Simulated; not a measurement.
# Two runs on AlGa3N4

System: AlGa3N4 (P-42m, 8 atoms in the cell).
Method of run A: DFT PBEsol, scalar-relativistic, plane waves, PAW, no spin polarisation.

The structure derives from a Materials Project entry. Text and figures count atoms from 1; the logs count them from 0 in places.

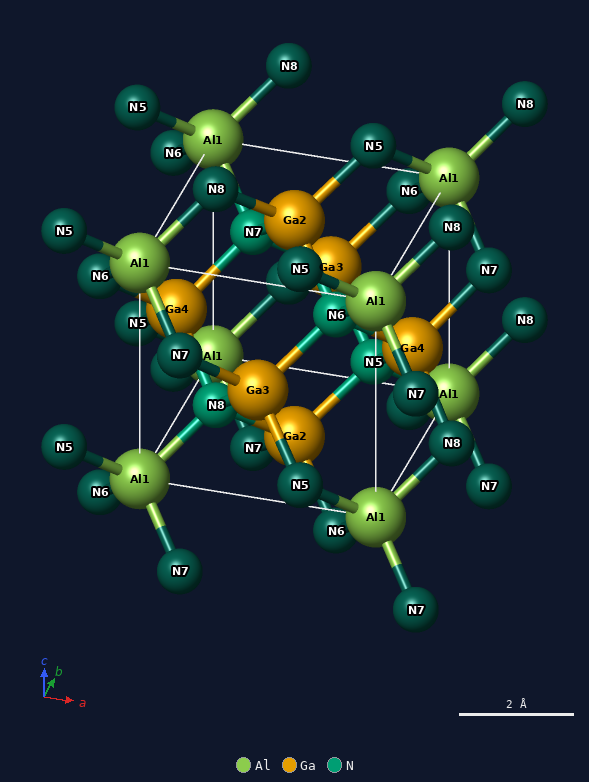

Figure 1. The structure as given in the input (ball-and-stick view of the cell of the calculation, seen at an oblique angle; neighbours outside the cell are drawn fainter; atoms are numbered from 1 in the order of the input). An atom can appear more than once, as a periodic image.

Input, run A:
```yaml
crystal:
  lattice:
    - [4.3559372424, 0.0, 0.0]
    - [0.0, 4.3559372424, 0.0]
    - [0.0, 0.0, 4.4676279409]
  atoms:
    - { symbol: Al, position: [0.0, 0.0, 0.0] }
    - { symbol: Ga, position: [0.5, 0.5, 0.0] }
    - { symbol: Ga, position: [0.5, 0.0, 0.5] }
    - { symbol: Ga, position: [0.0, 0.5, 0.5] }
    - { symbol: "N", position: [0.75503092, 0.75503092, 0.24496908] }
    - { symbol: "N", position: [0.75503092, 0.24496908, 0.75503092] }
    - { symbol: "N", position: [0.24496908, 0.75503092, 0.75503092] }
    - { symbol: "N", position: [0.24496908, 0.24496908, 0.24496908] }
basis:
  ecutwfc: 420
kpoints:
  mp_grid: { grid: [6, 6, 6] }
hamiltonian:
  xc: pbesol
scf:
  occupations: { method: gaussian, width: 0.05 }
output:
  forces: true
  stress: true
  eigenvalues: true
```

Command:
```bash
dft run input.yaml --threads 2 --pin off --max-ram 5120MiB --backend cpu --events-out ev --progress --plain --runs-dir out
```

Hardware: 2 threads of AMD EPYC (Zen 3), 32 GiB of memory available, shared host.

Output, shortened to warnings, some set-up lines, iterations and results (run A):
```
Basis set: ecut = 420 eV, 1679 PW (Γ), exchange–correlation on 60×60×60 points (8 copies of the dense FFT grid, shifted against one another)
Symmetry: 8 space group operations
k-points: 40 of 216 (time reversal used)
Initial density: superposition of atomic densities (neutral atoms: chi_scale 0, normalization atom), corrected by the library's trained network
[...]
SCF iter   1: F=—  HF=-13274.286670 eV  |F-HF|=—  |Δ(HF+E_count)|=         —  Δρ=1.17e-2  dr2=1.12e-1  ethr=1.77e-3  ⟨swp⟩=6.8  Hψ=6454  notcnv=0
SCF iter   2: F=—  HF=-13274.254073 eV  |F-HF|=—  |Δ(HF+E_count)|=   3.26e-2  Δρ=1.93e-3  dr2=3.15e-3  ethr=1.81e-4  ⟨swp⟩=2.0  Hψ=2424  notcnv=0  defer=138
SCF iter   3: F=—  HF=-13274.253517 eV  |F-HF|=—  |Δ(HF+E_count)|=   5.57e-4  Δρ=8.46e-4  dr2=4.92e-4  ethr=5.08e-6  ⟨swp⟩=2.1  Hψ=1902  notcnv=0  defer=100
SCF iter   4: F=—  HF=-13274.253502 eV  |F-HF|=—  |Δ(HF+E_count)|=   1.46e-5  Δρ=1.86e-4  dr2=2.73e-5  ethr=7.93e-7  ⟨swp⟩=3.0  Hψ=2850  notcnv=0  defer=100
SCF iter   5: F=—  HF=-13274.253376 eV  |F-HF|=—  |Δ(HF+E_count)|=   1.26e-4  Δρ=1.02e-4  dr2=5.37e-6  ethr=4.40e-8  ⟨swp⟩=2.0  Hψ=2649  notcnv=0  defer=100
SCF iter   6: F=—  HF=-13274.253379 eV  |F-HF|=—  |Δ(HF+E_count)|=   2.55e-6  Δρ=1.40e-5  dr2=1.44e-7  ethr=8.66e-9  ⟨swp⟩=3.0  Hψ=2822  notcnv=0  defer=100
SCF iter   7: F=-13274.253379 eV  HF=-13274.253379 eV  |F-HF|=1.70e-9  |Δ(HF+E_count)|=   1.19e-8  Δρ=2.48e-6  dr2=3.61e-9  ethr=1.61e-10  ⟨swp⟩=8.4  Hψ=5908  notcnv=0
SCF 1 converged in 7 iterations: F = -13274.253379 eV  dr2 = 3.61e-9
SCF converged after 7 iterations
Free energy (F): -13274.253379 eV
Harris-Foulkes:  -13274.253379 eV  (|F-HF|=1.70e-9)
Internal energy: -13274.253379 eV  (E = F + TS)
E sigma→0 (E₀):  -13274.253379 eV
Fermi energy:    10.974291 eV
--- Per-component energies (eV) ---
  E_band       = 20.733476
  E_kinetic    = 907.412805
  E_local      = -6391.506433  (includes V_loc(G=0)·N_el)
  E_nonlocal   = 1483.138951
  E_hartree    = 2934.053307
  E_xc         = -486.896101
  E_vxc        = -513.090182  (∫ρ·V_xc dr)
  E_paw        = -6805.379668  (= ΣΔE_a)
  E_vpaw       = -1333.326302  (= ΣTr[D̂ρ^β])
  E_aug_tail   = -0.000065  (compensation charges beyond the density's cutoff)
  E_ewald      = -4917.796642
  E_core_change = 2.720468  (= ΣΔE_core)
  E_smearing   = -0.000000  (= −TS)
  E_closure    = 0.000000  (closes the sum)
  Σ components = -13274.253379   (vs F -13274.253379, Δ=0.00e0)
--- Forces (eV/Å), atoms counted from 1 ---
  atom   1  Al    -0.00000000     0.00000000     0.00000000
  atom   2  Ga    -0.00000000     0.00000000     0.00000000
  atom   3  Ga    -0.00000000     0.00000000     0.00000000
  atom   4  Ga    -0.00000000     0.00000000     0.00000000
  atom   5  N      0.01972742     0.01972742     0.01554256
  atom   6  N      0.01972742    -0.01972742    -0.01554256
  atom   7  N     -0.01972742     0.01972742    -0.01554256
  atom   8  N     -0.01972742    -0.01972742     0.01554256
  max |Σ_I F_I| component: 6.25e-17 eV/Å
--- Stress (GPa, compression-positive) ---
       11.812394       0.000000      -0.000000
        0.000000      11.812394       0.000000
       -0.000000      -0.000000       8.572965
  P = ⅓ Tr σ = 10.7326 GPa (107.326 kbar)
```

Run B used a changed input.

The two runs side by side:

| quantity | run A | run B |
| --- | --- | --- |
| outcome | converged | converged |
| free energy per atom (eV) | −1659.2817 | −1659.2250 |
| gap on the mesh (eV) | 2.60 | 2.93 |
| pressure (GPa) | 10.73 | 24.13 |
| volume per atom (Å³) | 10.60 | 10.07 |
| largest force (eV/Å) | 0.032 | 0.053 |
| SCF iterations | 7 | 7 |
| irreducible k-points | 40 | 40 |
| plane waves at Γ | 1679 | 1559 |
| wall time (shared host) | 4.9 s | 4.5 s |

What was changed in the input?

The change (lines with − go, lines with + come):
```diff
-    - [0.0, 0.0, 4.4676279409]
+    - [0.0, 0.0, 4.2442465439]
```

With the same functional and potentials, run B lies 56.7 meV per atom higher. The gap on the mesh goes from 2.60 to 2.93 eV. The pressure goes from 10.73 to 24.13 GPa. The largest force goes from 0.032 to 0.053 eV/Å. The volume per atom goes from 10.60 to 10.07 Å³. The number of SCF iterations is the same. The plane waves at Γ go from 1679 to 1559.

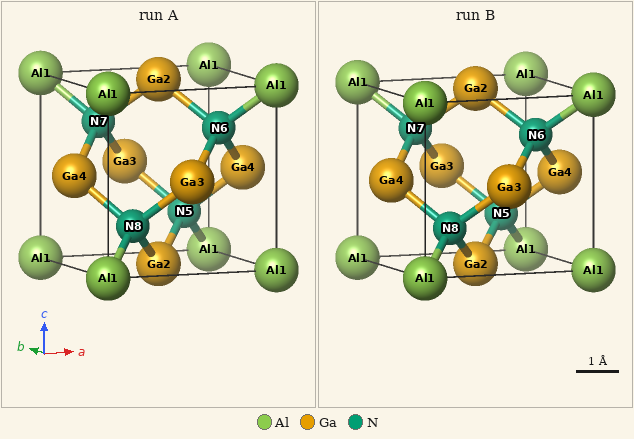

Figure 2. The two input geometries at one scale (ball-and-stick view of the cell of the calculation, seen slightly off an axis). No atom moves by more than 0.005 Å relative to the cell. Cell: a = b stay at 4.356 Å, c 4.468 → 4.244 Å (−5.0 %). Volume −5.0 %. Among the contacts that change: Ga3–N5 1.916 → 1.883 Å, Al1–N5 1.864 → 1.833 Å, Ga2–N5 1.915 → 1.884 Å.

Output, shortened to warnings, some set-up lines, iterations and results (run B):
```
Basis set: ecut = 420 eV, 1559 PW (Γ), exchange–correlation on 60×60×60 points (8 copies of the dense FFT grid, shifted against one another)
Symmetry: 8 space group operations
k-points: 40 of 216 (time reversal used)
Initial density: superposition of atomic densities (neutral atoms: chi_scale 0, normalization atom), corrected by the library's trained network
[...]
SCF iter   1: F=—  HF=-13273.831565 eV  |F-HF|=—  |Δ(HF+E_count)|=         —  Δρ=1.17e-2  dr2=1.03e-1  ethr=1.77e-3  ⟨swp⟩=6.8  Hψ=6565  notcnv=0
SCF iter   2: F=—  HF=-13273.801002 eV  |F-HF|=—  |Δ(HF+E_count)|=   3.06e-2  Δρ=2.08e-3  dr2=3.41e-3  ethr=1.67e-4  ⟨swp⟩=2.1  Hψ=2472  notcnv=0  defer=136
SCF iter   3: F=—  HF=-13273.800336 eV  |F-HF|=—  |Δ(HF+E_count)|=   6.66e-4  Δρ=8.36e-4  dr2=4.14e-4  ethr=5.50e-6  ⟨swp⟩=2.0  Hψ=1893  notcnv=0  defer=98
SCF iter   4: F=—  HF=-13273.800306 eV  |F-HF|=—  |Δ(HF+E_count)|=   3.00e-5  Δρ=1.43e-4  dr2=1.53e-5  ethr=6.68e-7  ⟨swp⟩=2.8  Hψ=2724  notcnv=0  defer=98
SCF iter   5: F=—  HF=-13273.800177 eV  |F-HF|=—  |Δ(HF+E_count)|=   1.30e-4  Δρ=8.72e-5  dr2=3.57e-6  ethr=2.46e-8  ⟨swp⟩=2.0  Hψ=2652  notcnv=0  defer=98
SCF iter   6: F=—  HF=-13273.800178 eV  |F-HF|=—  |Δ(HF+E_count)|=   1.27e-6  Δρ=1.47e-5  dr2=1.33e-7  ethr=5.76e-9  ⟨swp⟩=2.5  Hψ=2772  notcnv=0  defer=98
SCF iter   7: F=-13273.800178 eV  HF=-13273.800178 eV  |F-HF|=2.91e-10  |Δ(HF+E_count)|=   3.30e-8  Δρ=2.59e-6  dr2=4.36e-9  ethr=1.61e-10  ⟨swp⟩=8.4  Hψ=6169  notcnv=0
SCF 1 converged in 7 iterations: F = -13273.800178 eV  dr2 = 4.36e-9
SCF converged after 7 iterations
Free energy (F): -13273.800178 eV
Harris-Foulkes:  -13273.800178 eV  (|F-HF|=2.91e-10)
Internal energy: -13273.800178 eV  (E = F + TS)
E sigma→0 (E₀):  -13273.800178 eV
Fermi energy:    11.950043 eV
--- Per-component energies (eV) ---
  E_band       = 62.847234
  E_kinetic    = 916.927776
  E_local      = -6270.541091  (includes V_loc(G=0)·N_el)
  E_nonlocal   = 1484.376441
  E_hartree    = 2890.783446
  E_xc         = -490.294979
  E_vxc        = -517.450863  (∫ρ·V_xc dr)
  E_paw        = -6805.152531  (= ΣΔE_a)
  E_vpaw       = -1332.029347  (= ΣTr[D̂ρ^β])
  E_aug_tail   = 0.000082  (compensation charges beyond the density's cutoff)
  E_ewald      = -5002.619790
  E_core_change = 2.720468  (= ΣΔE_core)
  E_smearing   = -0.000000  (= −TS)
  E_closure    = 0.000000  (closes the sum)
  Σ components = -13273.800178   (vs F -13273.800178, Δ=0.00e0)
--- Forces (eV/Å), atoms counted from 1 ---
  atom   1  Al    -0.00000000     0.00000000     0.00000000
  atom   2  Ga    -0.00000000     0.00000000     0.00000000
  atom   3  Ga    -0.00000000     0.00000000     0.00000000
  atom   4  Ga    -0.00000000     0.00000000     0.00000000
  atom   5  N      0.00910394     0.00910394    -0.05141585
  atom   6  N      0.00910394    -0.00910394     0.05141585
  atom   7  N     -0.00910394     0.00910394     0.05141585
  atom   8  N     -0.00910394    -0.00910394    -0.05141585
  max |Σ_I F_I| component: 6.94e-17 eV/Å
--- Stress (GPa, compression-positive) ---
       23.263531       0.000000       0.000000
        0.000000      23.263531      -0.000000
        0.000000      -0.000000      25.871435
  P = ⅓ Tr σ = 24.1328 GPa (241.328 kbar)
```

For run A: The cell is under a pressure of 10.7 GPa at this level, so it is not at its volume of zero pressure. For run B: The cell is under a pressure of 24 GPa at this level, so it is not at its volume of zero pressure.
